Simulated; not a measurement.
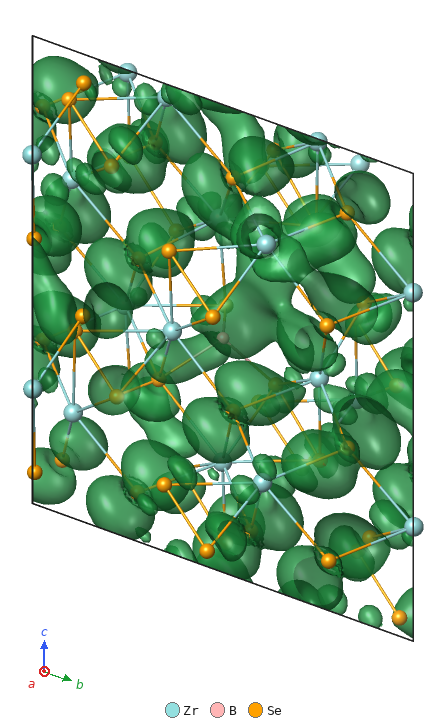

Figure. B on a selenium site in ZrSe3 (64-site supercell, relaxed). Density of the Kohn–Sham states between −0.03 and +0.03 eV from the Fermi level, scaled to one electron: green surface at 0.0015 1/Å³, in the supercell (defect at the centre) seen along the a axis.

Host space group P2_1/m; k mesh 1×1×1 (Γ alone, too coarse to place levels well against the band edges), Gaussian smearing of 0.05 eV; spin-polarised. The B atom has relaxed 1.9 Å away from where it was put; distances are from its end position. The defect started at one place with small seeded moments; other sites and spin states weren't tried.

The calculation used DFT PBE, scalar-relativistic, plane waves, PAW.

In a PAW calculation such maps are meaningful between the atoms, not at the nuclei.

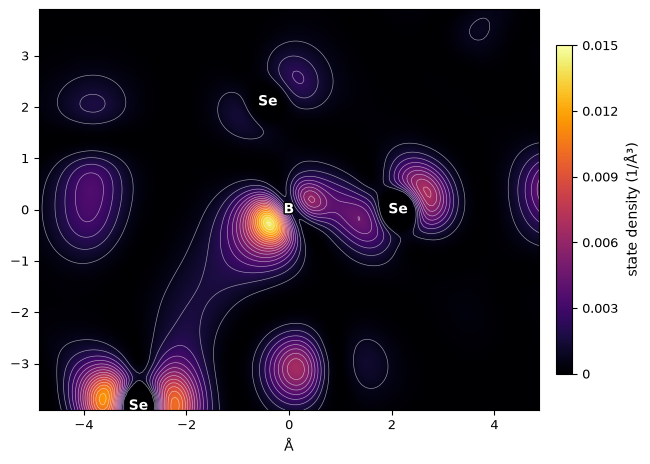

Second picture: a map on a plane through the defect site (centre) and two of its neighbours; periodic copies of the defect may show near the edges.

Question: Describe this state.

Answer: The summed density of these states is spread like a band state of the host: under 10 % of it stands above the even share that like atoms far from the site hold, and under 10 % lies on the four atoms within 2.2 Å of the site, out of 64.
Shares are sums over atomic cells sized by the Bader volumes.
Projected on a minimal set of atomic orbitals, a measure other than the cells, its character is Se 4p (85 %) and Zr 4d (10 %).
The window holds 2 spin-orbitals, partly filled.
The perfect supercell's gap on this k mesh is 0.4 eV (semilocal functionals narrow gaps, and a coarse mesh can miss the band edges).
The defect cell has no gap at its Fermi level, and these states belong to a host band.

Run times: 3.8 min (state densities), 13 s (perfect supercell) and 5.8 min (neutral defect), on 8 threads of Arm Neoverse V1, on a shared host.
